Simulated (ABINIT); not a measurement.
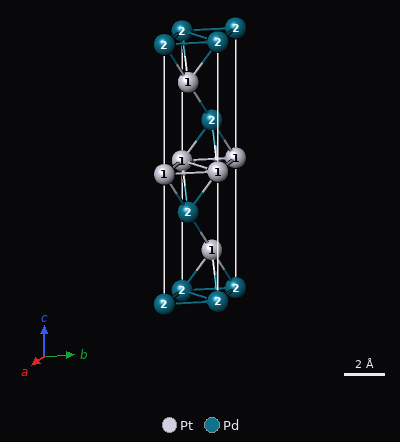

Figure 1. The input geometry (ball-and-stick view of the cell 3 times as large as that of the calculation, set on its symmetry axes, seen slightly off an axis; atoms are numbered from 1 in the order of the input). An atom can appear more than once, as a periodic image.

## Optical-spectrum calculation, with input and output: PdPt (part 1 of 2)

PdPt (R-3m, 2 atoms in the cell), computed with Kohn-Sham DFT of a periodic cell, LDA, PseudoDojo NC SR LDA v0.4.1 standard, no spin polarisation (ABINIT 10.8.3).

The structure derives from a Materials Project entry.

## Log
```
.Version 10.8.3 of ABINIT
 DATASET    1 : space group R-3 m (#166); Bravais hR (rhombohedral)
================================================================================
 Values of the parameters that define the memory need for DATASET  1.
     intxc =       0    ionmov =       0      iscf =       7    lmnmax =       8
     lnmax =       8     mgfft =      50  mpssoang =       4    mqgrid =    3001
     natom =       2  nloc_mem =       1    nspden =       1   nspinor =       1
    nsppol =       1      nsym =      12    n1xccc =    2501    ntypat =       2
    occopt =       3   xclevel =       1
       mpw =        2037          nfft =      125000          nkpt =         580
================================================================================
================================================================================

 DATASET    2 : space group R-3 m (#166); Bravais hR (rhombohedral)
================================================================================
 Values of the parameters that define the memory need for DATASET  2.
     intxc =       0    ionmov =       0      iscf =      -3    lmnmax =       8
     lnmax =       8     mgfft =      50  mpssoang =       4    mqgrid =    3001
     natom =       2  nloc_mem =       1    nspden =       1   nspinor =       1
    nsppol =       1      nsym =      12    n1xccc =    2501    ntypat =       2
    occopt =       3   xclevel =       1
       mpw =        2037          nfft =      125000          nkpt =         580
================================================================================
================================================================================

 DATASET    3 : space group R-3 m (#166); Bravais hR (rhombohedral)
================================================================================
 Values of the parameters that define the memory need for DATASET  3.
     intxc =       0    ionmov =       0      iscf =       7    lmnmax =       8
     lnmax =       8     mgfft =      50  mpssoang =       4    mqgrid =    3001
     natom =       2  nloc_mem =       1    nspden =       1   nspinor =       1
    nsppol =       1      nsym =      12    n1xccc =    2501    ntypat =       2
    occopt =       3   xclevel =       1
       mpw =        2037          nfft =      125000          nkpt =         580
================================================================================
================================================================================

--------------------------------------------------------------------------------
------------- Echo of variables that govern the present computation ------------
--------------------------------------------------------------------------------
 -outvars: echo values of preprocessed input variables --------
            acell      9.1312454440E+00  9.1312454440E+00  9.1312454440E+00 Bohr
              amu      1.95080000E+02  1.06420000E+02
             ecut      3.50000000E+01 Hartree
           getden1          0
           getden2          1
           getden3          0
           getwfk1          0
           getwfk2          0
           getwfk3          2
             iscf1          7
             iscf2         -3
             iscf3          7
                       outvar_i_n : Printing only first  50 k-points.
              ixc           7
           jdtset        1    2    3
                       outvar_i_n : Printing only first  50 k-points.
         kptrlatt       18    0    0      0   18    0      0    0   18
          kptrlen      9.41129846E+01
            natom           2
            nband1         22
            nband2         30
            nband3         26
           nbdbuf1          0
           nbdbuf2          4
           nbdbuf3          0
           ndtset           3
            ngfft          50      50      50
             nkpt         580
            nstep1         80
            nstep2        120
            nstep3         80
             nsym          12
           ntypat           2
                       prtocc : prtvol=0, do not print more k-points.
                       prtocc : prtvol=0, do not print more k-points.
                       prtocc : prtvol=0, do not print more k-points.
           occopt           3
        optdriver1          0
        optdriver2          0
        optdriver3          8
           prtden1          1
           prtden2          0
           prtden3          1
        prtebands           0
           prteig           0
           prtevk1          0
           prtevk2          0
           prtevk3          1
            prtwf1          0
            prtwf2          1
            prtwf3          1
            rprim      2.8629715290E-01  1.6529373830E-01  9.4377535480E-01
                      -2.8629715290E-01  1.6529373830E-01  9.4377535480E-01
                       0.0000000000E+00 -3.3058747660E-01  9.4377535480E-01
          spgroup         166
           tolvrs1     1.00000000E-12
           tolvrs2     0.00000000E+00
           tolvrs3     0.00000000E+00
           tolwfr1     0.00000000E+00
           tolwfr2     1.00000000E-12
           tolwfr3     0.00000000E+00
           tsmear      4.99791000E-03 Hartree
            typat      1  2
         wfk_task1          0
         wfk_task2          0
         wfk_task3          7
                       outvars : Printing only first  50 k-points.
           xangst      0.0000000000E+00  0.0000000000E+00  6.8405502976E+00
                       0.0000000000E+00  0.0000000000E+00  0.0000000000E+00
            xcart      0.0000000000E+00  0.0000000000E+00  1.2926766613E+01
                       0.0000000000E+00  0.0000000000E+00  0.0000000000E+00
             xred      5.0000000000E-01  5.0000000000E-01  5.0000000000E-01
                       0.0000000000E+00  0.0000000000E+00  0.0000000000E+00
            znucl       78.00000   46.00000

================================================================================

 chkinp: Checking input parameters for consistency, jdtset=   1.

 chkinp: Checking input parameters for consistency, jdtset=   2.

 chkinp: Checking input parameters for consistency, jdtset=   3.

================================================================================
== DATASET  1 ==================================================================

--- !DatasetInfo
iteration_state: {dtset: 1, }
dimensions: {natom: 2, nkpt: 580, mband: 22, nsppol: 1, nspinor: 1, nspden: 1, mpw: 2037, }
cutoff_energies: {ecut:  35.0, pawecutdg:  -1.0, }
electrons: {nelect:   3.60000000E+01, charge:   0.00000000E+00, occopt:   3.00000000E+00, tsmear:   4.99791000E-03, }
meta: {optdriver: 0, ionmov: 0, optcell: 0, iscf: 7, paral_kgb: 0, }
...

 Exchange-correlation functional for the present dataset will be:
  LDA: Perdew-Wang 92 LSD fit to Ceperley-Alder data - ixc=7
  J.P.Perdew and Y.Wang, PRB 45, 13244 (1992)

 Real(R)+Recip(G) space primitive vectors, cartesian coordinates (Bohr,Bohr^-1):
 R(1)=  2.6142496  1.5093377  8.6178444  G(1)=  0.1912595  0.1104237  0.0386794
 R(2)= -2.6142496  1.5093377  8.6178444  G(2)= -0.1912595  0.1104237  0.0386794
 R(3)=  0.0000000 -3.0186754  8.6178444  G(3)=  0.0000000 -0.2208474  0.0386794
 Unit cell volume ucvol=  2.0402499E+02 bohr^3
 Angles (23,13,12)=  3.32728025E+01  3.32728025E+01  3.32728025E+01 degrees

 getcut: wavevector=  0.0000  0.0000  0.0000  ngfft=  50  50  50
         ecut(hartree)=     35.000   => boxcut(ratio)=   2.05616

--- Pseudopotential description ------------------------------------------------
- pspini: atom type   1  psp file is ./Pt.upf
  78.00000  18.00000  180309                  znucl, zion, pspdat
12 -1012 3 -1 1340                            pspcod,pspxc,lmax,lloc,mmax
     nproj     2     2     2     2

- pspini: atom type   2  psp file is ./Pd.upf
  46.00000  18.00000  180309                  znucl, zion, pspdat
12 -1012 2 -1 1222                            pspcod,pspxc,lmax,lloc,mmax
     nproj     2     2     2     0

   1.90113241E+03                                ecore*ucvol(ha*bohr**3)
--------------------------------------------------------------------------------

================================================================================

--- !BeginCycle
iteration_state: {dtset: 1, }
solver: {iscf: 7, nstep: 80, nline: 4, wfoptalg: 0, }
tolerances: {tolvrs: 1.00E-12, }
...

     iter   Etot(hartree)      deltaE(h)  residm     vres2
 ETOT  1  -264.91189623879    -2.649E+02 5.972E-01 1.171E+04
 ETOT  2  -263.52632529584     1.386E+00 1.574E-01 4.974E+04
 ETOT  3  -265.53442947580    -2.008E+00 4.513E-02 2.372E+03
 ETOT  4  -265.63682132275    -1.024E-01 6.708E-02 3.811E+02
 ETOT  5  -265.64903161409    -1.221E-02 1.043E-02 8.482E+01
 ETOT  6  -265.65269122244    -3.660E-03 8.285E-03 1.845E-01
 ETOT  7  -265.65269792230    -6.700E-06 5.048E-03 4.670E-03
 ETOT  8  -265.65269727969     6.426E-07 6.568E-03 2.120E-02
 ETOT  9  -265.65269810857    -8.289E-07 3.357E-03 4.310E-07
 ETOT 10  -265.65269810861    -3.763E-11 5.361E-03 3.873E-07
 ETOT 11  -265.65269810863    -1.944E-11 1.640E-03 6.722E-10
 ETOT 12  -265.65269810863    -1.648E-12 1.500E-03 3.032E-10
 ETOT 13  -265.65269810864    -5.230E-12 6.646E-04 1.111E-11
 ETOT 14  -265.65269810863     3.467E-12 3.678E-04 2.521E-13

 At SCF step   14       vres2   =  2.52E-13 < tolvrs=  1.00E-12 =>converged.

 Cartesian components of stress tensor (hartree/bohr^3)
  sigma(1 1)=  4.61802236E-04  sigma(3 2)=  0.00000000E+00
  sigma(2 2)=  4.61802233E-04  sigma(3 1)=  0.00000000E+00
  sigma(3 3)=  4.75213800E-04  sigma(2 1)=  0.00000000E+00

--- !ResultsGS
iteration_state: {dtset: 1, }
comment   : Summary of ground state results
lattice_vectors:
- [  2.6142496,   1.5093377,   8.6178444, ]
- [ -2.6142496,   1.5093377,   8.6178444, ]
- [  0.0000000,  -3.0186754,   8.6178444, ]
lattice_lengths: [   9.13125,    9.13125,    9.13125, ]
lattice_angles: [ 33.273,  33.273,  33.273, ] # degrees, (23, 13, 12)
lattice_volume:   2.0402499E+02
convergence: {deltae:  3.467E-12, res2:  2.521E-13, residm:  3.678E-04, diffor: null, }
etotal    :  -2.65652698E+02
entropy   :   0.00000000E+00
fermie    :   5.12349761E-01
cartesian_stress_tensor: # hartree/bohr^3
- [  4.61802236E-04,   0.00000000E+00,   0.00000000E+00, ]
- [  0.00000000E+00,   4.61802233E-04,   0.00000000E+00, ]
- [  0.00000000E+00,   0.00000000E+00,   4.75213800E-04, ]
pressure_GPa:  -1.3718E+01
xred      :
- [  5.0000E-01,   5.0000E-01,   5.0000E-01, Pt]
- [  0.0000E+00,   0.0000E+00,   0.0000E+00, Pd]
cartesian_forces: # hartree/bohr
- [ -0.00000000E+00,  -0.00000000E+00,  -0.00000000E+00, ]
- [ -0.00000000E+00,  -0.00000000E+00,  -0.00000000E+00, ]
force_length_stats: {min:   0.00000000E+00, max:   0.00000000E+00, mean:   0.00000000E+00, }
...

 Integrated electronic density in atomic spheres:
 ------------------------------------------------
 Atom  Sphere_radius  Integrated_density
    1        2.00000         14.45537688
    2        2.00000         15.22821157
================================================================================

 ----iterations are completed or convergence reached----

 Mean square residual over all n,k,spin=   21.213E-08; max=  36.783E-05
 reduced coordinates (array xred) for    2 atoms
       0.500000000000      0.500000000000      0.500000000000
       0.000000000000      0.000000000000      0.000000000000
 rms dE/dt=  0.0000E+00; max dE/dt=  0.0000E+00; dE/dt below (all hartree)
    1       0.000000000000      0.000000000000      0.000000000000
    2       0.000000000000      0.000000000000      0.000000000000

 cartesian coordinates (angstrom) at end:
    1      0.00000000000000     0.00000000000000     6.84055029762884
    2      0.00000000000000     0.00000000000000     0.00000000000000
```

Time and hardware: the ABINIT run behind this (2 atoms in its input) took 16 min of wall time on 4 MPI ranks of Arm Neoverse V2. The host was shared with other jobs.
